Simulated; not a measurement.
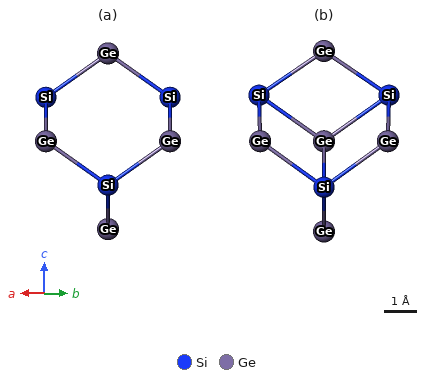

Left: perfect SiGe. Right: the same region with one point defect, after relaxing the atoms in a supercell of 32 sites. The picture is a ball-and-stick view of the atoms within 4.6 Å of one point, in a slice 5.0 Å thick across the line of sight, seen along [110].

Method: DFT PBE, scalar-relativistic, plane waves, PAW. (plane-wave cutoff 420 eV; k-point mesh 2 × 2 × 2; occupations gaussian; smearing width 0.01 eV; mesh shifted by (0.5, 0.5, 0.5); no spin polarisation) The cell is small and the k-mesh coarse, so the numbers are rough. A uniform background neutralises the charged cell. The axes drawn are those of the host's conventional cell.

Q: What kind of defect was made?

A: An extra germanium atom is put between the host's atoms (an interstitial).

The charge state of the cell is +2.

Q: How does the lattice respond?

A: The Ge atom starts with 4 Si at 2.42 Å, 6 Ge at 2.80 Å around its place and ends with 4 Si at 2.54 Å, 6 Ge at 2.88 Å. Of the host's atoms, a silicon atom moves furthest from its site, by 0.11 Å.

Wall-clock times, where recorded: PBE single point (32 atoms), 7.3 s; PBE relaxation (33 atoms), 14 s. They ran on 4 threads (processor not recorded). Launch command: `dft run input.yaml --threads 4 --pin off --max-ram 6144MiB --backend cpu --events-out ev --progress --plain --runs-dir out`. This isn't a like-for-like benchmark. The program was a development build.
